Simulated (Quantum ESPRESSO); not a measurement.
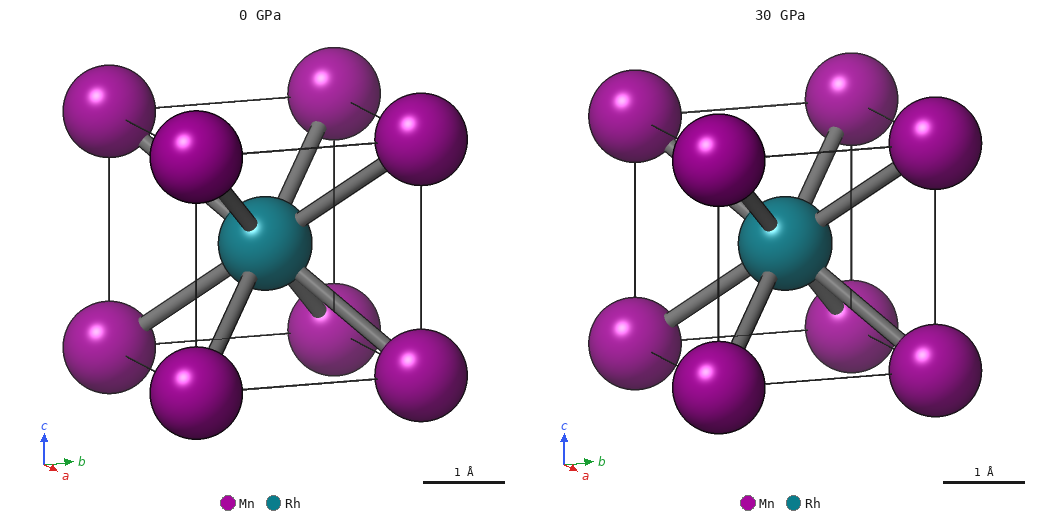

MnRh, caesium chloride (CsCl, B2) type, space group Pm-3m (No. 221), relaxed (cell and atoms) under a series of hydrostatic pressures; the conventional cell is drawn at the lowest and the highest, to one scale (sticks follow a distance rule). The start was a structure as deposited in the Crystallography Open Database.

Alike in all runs: Quantum ESPRESSO 7.5; functional PBEsol; potentials GBRV 1.5 PBEsol; cutoff 707 eV; k mesh 9 × 9 × 9 on the run's cell of 2 atoms; occupations fermi-dirac, width 0.05 eV; collinear spin, ferromagnetic start; no spin-orbit coupling.

```tsv
pressure (GPa)	volume (Å³/atom)	a (Å)	moment (μB/atom)
0.0	13.356	2.989	2.02
1.9	13.233	2.980	2.02
4.9	13.058	2.967	2.01
9.9	?	?	?
19.9	12.324	2.910	1.97
29.9	11.937	2.879	1.94
```

**Fit a third-order Birch-Murnaghan equation to the rows given and use it to fill in the volume that is left out.**

The fit gives V0 = 13.35 Å³/atom, B0 = 208 GPa and B0′ = 4.4, which puts the volume at 9.9 GPa at 12.79 Å³/atom. The run gave volume 12.783 Å³/atom; a 2.946 Å; moment 1.99 μB/atom.

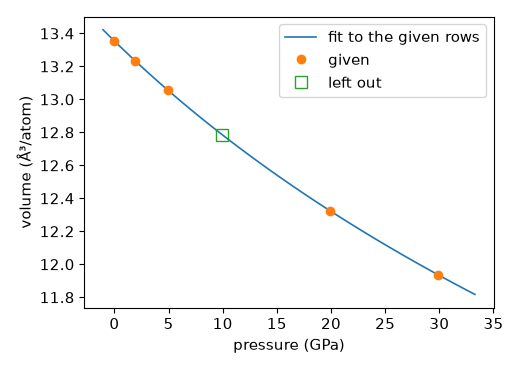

Volume against pressure, with the fit. The structure was kept in its own symmetry, so a change to another phase within this range wouldn't be seen.

Caveat: a cell with one magnetic atom can't hold antiferromagnetic order, which such compounds often take.

Cost: 6 timed runs behind this (PBEsol cell relaxation; inputs of 2 atoms) took 88 s to 2.3 min of wall time each (median 1.9 min), on 2 MPI ranks of Arm Neoverse V1. Launch command: `OMP_NUM_THREADS=1 mpirun -n 2 pw.x -nk 2 -in pw.in > pw.out`. The hosts were shared with other jobs, which can slow a run.
